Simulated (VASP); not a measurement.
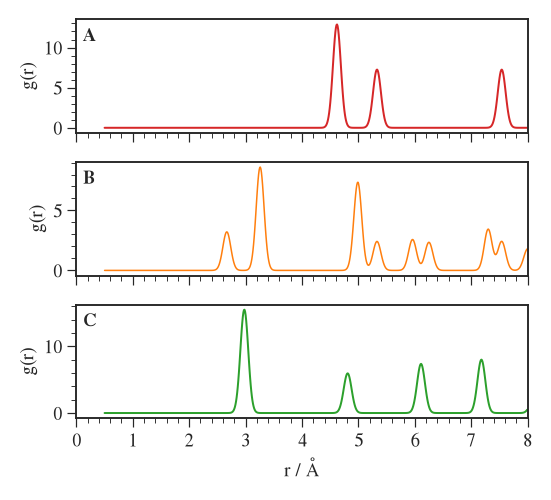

Element-resolved g(r), computed from the atomic positions of Ta3Sb, each distance broadened by a Gaussian of σ = 0.07 Å. Structure used: the end point of a relaxation with VASP Kohn-Sham DFT of a periodic cell, RPBE, VASP PAW PBE potentials, recommended in VASP.

```
CELL_PARAMETERS angstrom
5.33081 0.00000 0.00000
0.00000 5.33081 0.00000
0.00000 0.00000 5.33081
ATOMIC_POSITIONS crystal
Ta 0.50000 0.00000 0.75000
Ta 0.50000 0.00000 0.25000
Ta 0.00000 0.75000 0.50000
Ta 0.25000 0.50000 0.00000
Ta 0.00000 0.25000 0.50000
Ta 0.75000 0.50000 0.00000
Sb 0.00000 0.00000 0.00000
Sb 0.50000 0.50000 0.50000
```

### The panels are unlabelled. Name the pair for each.

panel A is Sb–Sb (first distance 4.62 Å); panel B is Ta–Ta (first distance 2.67 Å); panel C is Ta–Sb (first distance 2.98 Å).

### Tabulate the first and second shells, merging distances less than 0.12 Å apart and averaging over sites.

```json
{"pair": "Sb–Sb", "first shell (Å)": "4.62", "neighbours in it": "8 Sb per Sb", "second shell (Å)": "5.33", "neighbours in the second": "6"}
{"pair": "Ta–Ta", "first shell (Å)": "2.67", "neighbours in it": "2 Ta per Ta", "second shell (Å)": "3.26", "neighbours in the second": "8"}
{"pair": "Ta–Sb", "first shell (Å)": "2.98", "neighbours in it": "4 Sb per Ta", "second shell (Å)": "4.81", "neighbours in the second": "4"}
```

Cost: the RPBE cell relaxation behind this (8 atoms in its input) took 2.5 min of wall time on one MPI rank of Intel Xeon Platinum 8488C (Sapphire Rapids). The host was shared, so the time is rough.
